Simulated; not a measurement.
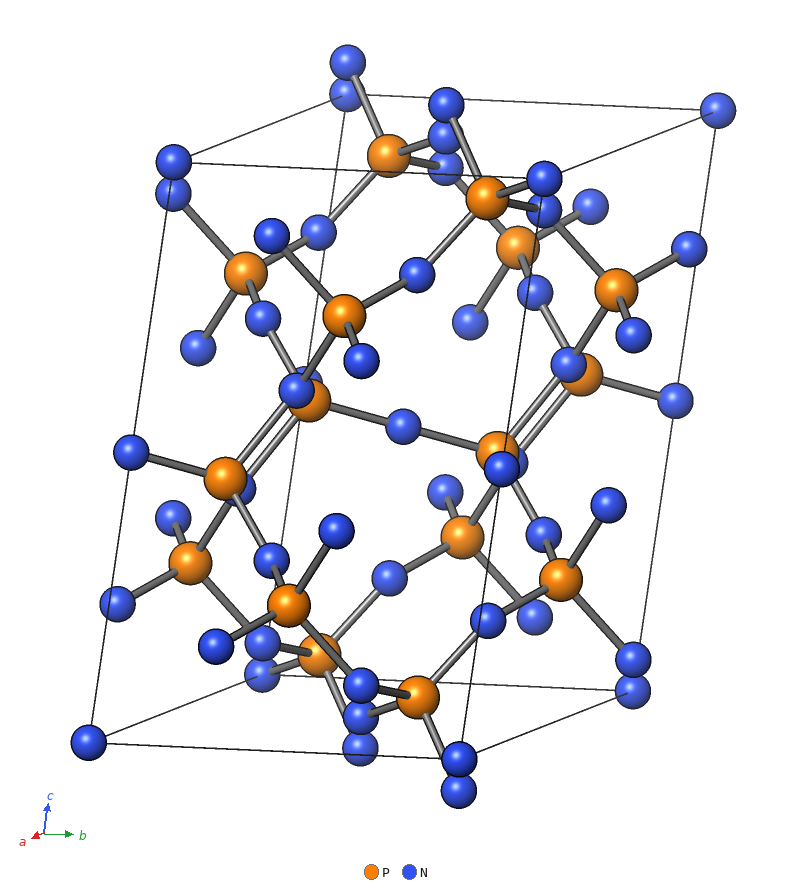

An orthographic ball-and-stick view of the structure, slightly off an axis. The edges of the conventional unit cell are marked. Some neighbours outside the box are added.

P3N5, space group C2/c (No. 15), a = 8.132 Å, b = 5.863 Å, c = 9.183 Å, α = 90.00°, β = 115.73°, γ = 90.00°. Starting structure: a structure listed in the Materials Project. Earlier steps of the study may have refined or changed the cell and positions. A calculation with the program used it as input.

This one geometry was computed with an electronic-structure code (DFT, plane waves, PAW) at four levels of theory: PBE0, HSE06, PBE and r2SCAN. It was relaxed beforehand with r2SCAN.

**Which level gives the highest pressure at this volume, and what does that say about its equilibrium volume?**

Highest: PBE (5.6 GPa), which points to the largest equilibrium volume. Lowest, with the smallest volume: PBE0 (-1.1 GPa) and HSE06 (-0.9 GPa). Levels within 0.5 GPa of each other can't be told apart.

**How does the band gap change with the level of theory?**

PBE: a gap of 3.67 eV, indirect; r2SCAN: a gap of 4.15 eV, indirect; HSE06: a gap of 5.06 eV, indirect; PBE0: a gap of 5.81 eV, indirect.

**Collect the results in a table.**

| level | cutoff (eV) | k-mesh of the run's cell | gap (eV) | pressure (GPa) |
| --- | --- | --- | --- | --- |
| PBE0 | 420 | 4×4×2 | 5.81 | -1.1 |
| HSE06 | 420 | 4×4×2 | 5.06 | -0.9 |
| PBE | 420 | 6×6×4 | 3.67 | 5.6 |
| r2SCAN | 500 | 6×6×4 | 4.15 | 0.0 |

Gaps are taken on the k-mesh, the band path or extra points of each run.

Wall time of the runs with 16 atoms in the input: r2SCAN single point, 36 s; PBE band structure, 37 s; PBE0 single point, 2.1 min; HSE06 single point, 2.4 min. They ran on one NVIDIA H100 GPU, with 2 threads of AMD EPYC 7R13 (Zen 3). Each time covers all that its run computed. The hosts were shared with other jobs. The program was a development build.
